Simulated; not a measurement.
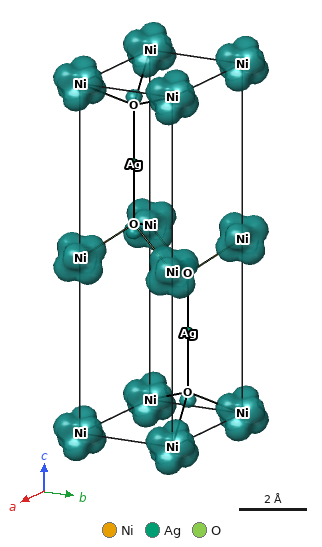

Figure. NiAgO2. Isosurface of the spin density at +0.08 e/Å³ (teal), seen at an oblique angle. Sticks mark near contacts.

Space group P6₃/mmc; a structure from a database of computed crystals, not necessarily the ambient phase; changed on purpose from its base cell (volume × 0.97, shape and atoms relaxed); computed pressure about 5 GPa in this cell; spin-polarised.

All numbers below come from an electronic-structure code, DFT r2SCAN, scalar-relativistic, plane waves, PAW.

In a PAW calculation such maps are meaningful between the atoms, not at the nuclei.

Question: Where is the spin, and how is it ordered?

Answer: The largest spin moments sit on Ni: +1.0 μB (×2) in one cell of 8 atoms: parallel moments (a ferromagnetic arrangement) in this solution. The cell of the calculation (8 atoms) carries 2.0 μB of net spin moment.

The r2SCAN fixed-volume relaxation behind this (8 atoms in its input) took 6.5 min of wall time on 2 threads of Intel Xeon at 2.5 GHz (Skylake/Cascade Lake), with a peak memory of 1 GiB. The host was shared, so the time is rough. The program was a development build.
